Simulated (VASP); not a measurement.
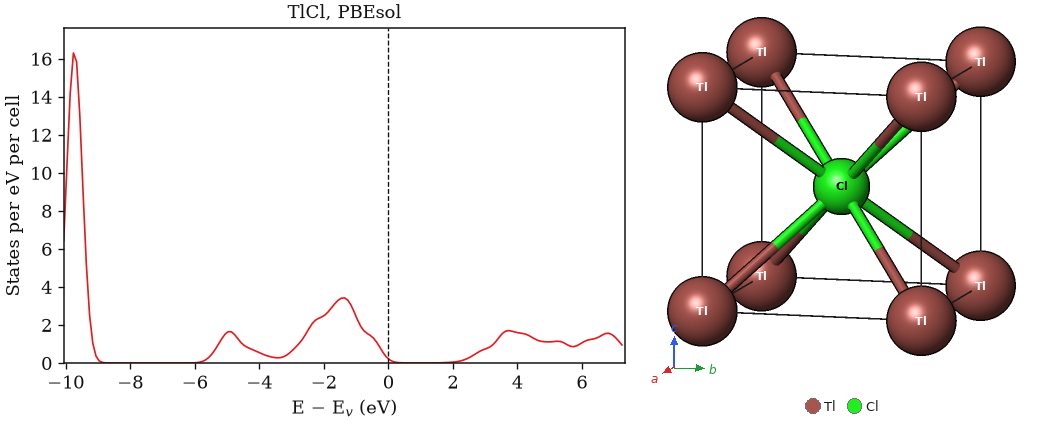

Density of states, beside the structure. Energies are counted from the top of the valence band. The DOS curve is built from the levels of the k mesh with Gaussians 0.55 eV wide, which also blur the band edges; ripples of that width can come from the mesh.

System: CsCl-type TlCl, space group Pm-3m (No. 221), 2 atoms in the cell.

```cif
data_structure
_symmetry_space_group_name_H-M 'P 1'
_symmetry_Int_Tables_number 1
_cell_length_a 3.8340
_cell_length_b 3.8340
_cell_length_c 3.8340
_cell_angle_alpha 90.000
_cell_angle_beta 90.000
_cell_angle_gamma 90.000
_cell_volume 56.36
loop_
_atom_site_label
_atom_site_type_symbol
_atom_site_fract_x
_atom_site_fract_y
_atom_site_fract_z
_atom_site_occupancy
Tl1 Tl 0.00000 0.00000 0.00000 1
Cl1 Cl 0.50000 0.50000 0.50000 1
```

Level of theory: PBEsol, VASP PAW PBE potentials, release 64 (Tl_d, Cl), no spin polarisation, no spin-orbit coupling, 8×8×8 k mesh, 520 eV cutoff, Gaussian smearing of 0.02 eV; code VASP.

> Is there a gap at the Fermi level, and how wide?

There is a gap; over the k points computed it is 1.94 eV (direct to within 0.02 eV).

The PAW data sets were made with another functional. Spin-orbit coupling is left out, which matters for Tl.

Cost: the PBEsol band structure behind this (2 atoms in its input) took 57 s of wall time on one MPI rank of Intel Xeon Platinum 8259CL (Skylake/Cascade Lake). The command was `mpirun -np 1 vasp_std > vasp.out`. The host was shared, so the time is rough.
